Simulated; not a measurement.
```yaml
crystal:
  lattice:
    - [3.52305, 0.00000, 0.00000]
    - [0.00000, 3.52305, 0.00000]
    - [0.00000, 0.00000, 3.52305]
  atoms:
    - { symbol: Al, position: [0.00000, 0.00000, 0.00000] }
    - { symbol: Ni, position: [0.00000, 0.50000, 0.50000] }
    - { symbol: Ni, position: [0.50000, 0.00000, 0.50000] }
    - { symbol: Ni, position: [0.50000, 0.50000, 0.00000] }
```

Space group Pm-3m; a cell that goes back to a database of computed crystals (as listed there, or changed since), not necessarily the ambient phase; computed pressure about 7 GPa in this cell; spin-polarised.

All numbers below come from DFT, PBE, PAW with the program's default frozen-core files, scalar-relativistic.

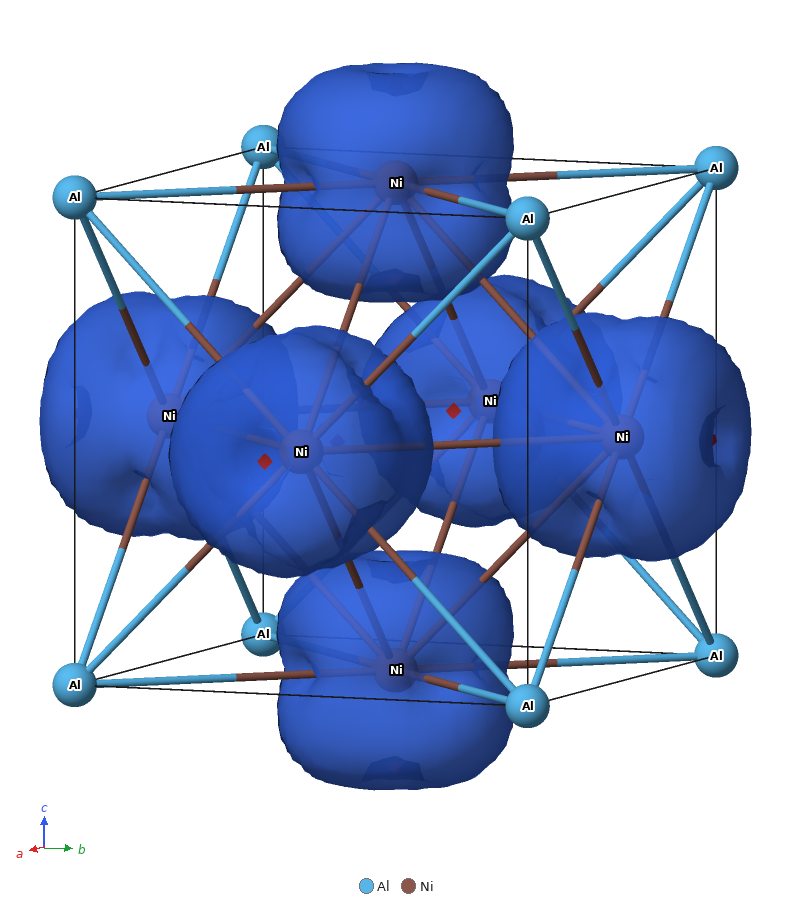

AlNi$_{3}$. Isosurfaces of the spin density (up minus down) at +0.006 (blue) and −0.006 e/Å³ (red), seen slightly off an axis. Sticks mark near contacts.

The density is the valence pseudo-density of a PAW calculation; it isn't the true density close to the nuclei.

Describe the spin distribution.

Answer. The largest spin moments sit on Ni: +0.3 μB (×3) in one cell of 4 atoms: parallel main moments (a ferromagnetic arrangement) in this solution. The cell of the calculation (4 atoms) carries 0.8 μB of net spin moment.

Time and hardware: the run behind this (4 atoms in its input) needed 6.6 s of wall time on 2 threads of Arm Neoverse V1, with a peak memory of 0.4 GiB. Launch command: `dft run input.yaml --threads 2 --pin off --max-ram 6144MiB --backend cpu --events-out ev --progress --plain --runs-dir out`. The host was shared with other jobs. The program was a development build.
